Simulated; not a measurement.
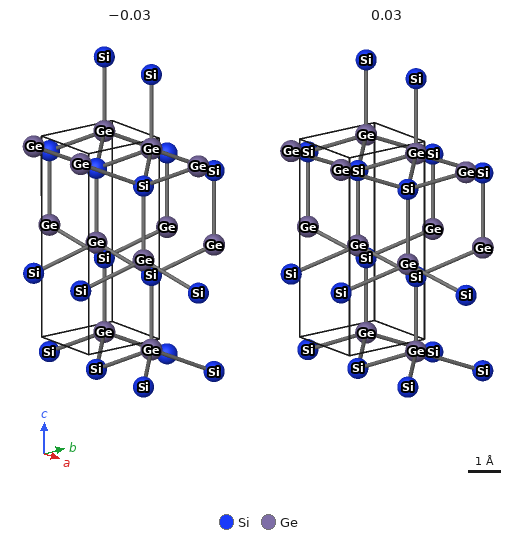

Solid SiGe (set up in P6_3mc), under biaxial strain in the a–b plane (c and atoms relaxed), with energies (extrapolated to zero smearing) counted from the relaxed crystal, which is the row at zero. The picture shows the first and the last member. A ball-and-stick model of the cell of the calculation, repeated 2 × 1 × 1 with one cell outlined, seen slightly off an axis.

Computed with an electronic-structure code: DFT r2SCAN, scalar-relativistic, plane waves, PAW. Settings: plane-wave cutoff 500 eV; k-point mesh 12 × 12 × 4; occupations gaussian; smearing width 0.02 eV; no spin polarisation; force threshold 0.008 eV/Å.

```
strain  energy (meV/atom)  a (Å)  c (Å)  band gap (eV)
 −0.03              27.61  3.787  6.511           0.47
 −0.02                  ?      ?      ?              ?
 −0.01               2.93  3.865  6.471           0.63
   0.0               0.00  3.904  6.454           0.66
  0.01               2.85  3.943  6.438           0.60
  0.02              11.09  3.982  6.424           0.42
  0.03              24.33  4.022  6.411           0.25
```

Q: One row is withheld. What does the calculation give there?

A: A parabola through three neighbouring rows (−0.03, −0.01, 0.0) gives, with Lagrange weights, (0.3333)(27.61) + (1.0000)(2.93) + (−0.3333)(0.00) = 12.13 meV/atom. The calculation gives 12.01 meV/atom (a = 3.826 Å, c = 6.490 Å). The estimate is 0.12 meV/atom too high. For the gap a parabola through the rows −0.03, −0.01, 0.0 gives 0.57 eV, and the calculation 0.57 eV (semilocal gaps, lower than measured ones as a rule). From the first member to the last: Ge–Si 2.348 → 2.450 Å, Ge–Si 2.400 → 2.424 Å.

The whole series:

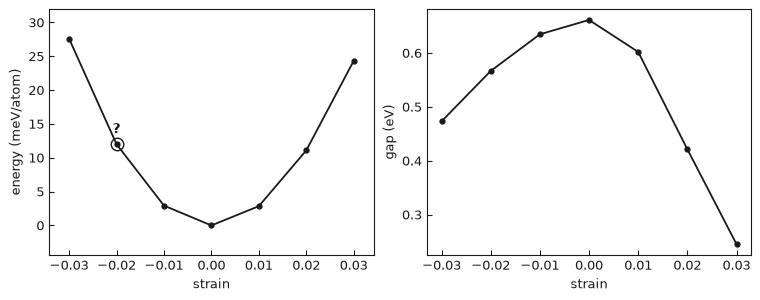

Wall time of the runs with 4 atoms in the input, where recorded: r2SCAN single point, 5.6 s on one thread of AMD EPYC 9R45 (Zen 5); r2SCAN cell relaxation (6 runs), 61 to 89 s each on one thread of Intel Xeon Platinum 8488C (Sapphire Rapids). Launch command: `dft run input.yaml --threads 1 --pin off --max-ram 2560MiB --backend cpu --events-out ev --progress --plain --runs-dir out`. Each time covers all that its run computed. The hosts were shared with other jobs. The program was a development build.
